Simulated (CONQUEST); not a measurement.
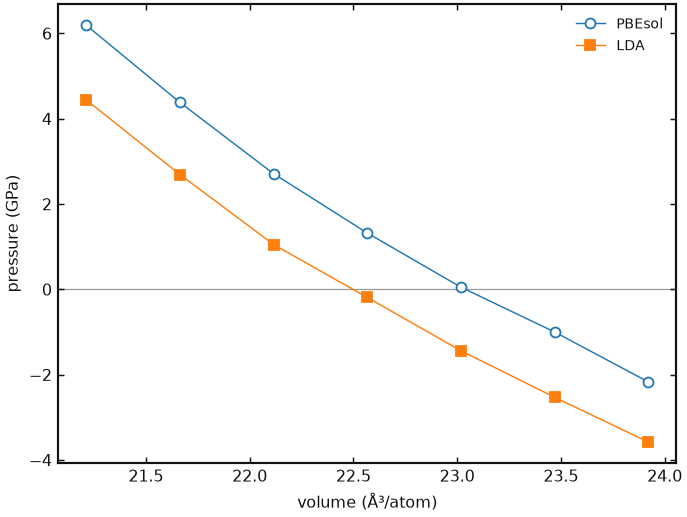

Plotted: pressure against volume, with one curve for each functional, for GeSe (space group Pnma).

How it was computed, with CONQUEST 1.3: DFT in numerical atomic orbitals with pseudopotentials, no spin polarisation; energies at scaled volumes of the given cell, shape and fractions fixed, counted from the fit's minimum, third-order Birch-Murnaghan fit. All runs: no spin polarisation.

```csv
setting,value
k mesh,7×6×3
occupations,Fermi–Dirac
smearing width,0.05 eV
```

Settings that differ: PBEsol: potentials PseudoDojo-NC-PBEsol; LDA: potentials PseudoDojo-NC-LDA.

### Order the curves by fitted equilibrium volume, smallest first.

LDA 22.486, PBEsol 23.043 Å³/atom.

### Order the curves by fitted bulk modulus, smallest first.

PBEsol 59.3, LDA 65.2 GPa.

### For PBEsol: how does the pressure vary with volume?

It falls from 6.19 GPa at volume 21.21 Å³/atom to −2.17 GPa at 23.92 Å³/atom, and changes sign near 23.04 Å³/atom.

Keep in mind: the atomic fractions, and in a volume scan the shape, are frozen while scaling, which makes layered, chain and framework solids too stiff.

Wall-clock times: LDA equation of state, 7.8 min; PBEsol equation of state, 8.8 min. They ran on one thread of Intel Xeon 6975P-C (Granite Rapids). Each time covers all that its run computed. The hosts were shared with other jobs, which can slow a run.
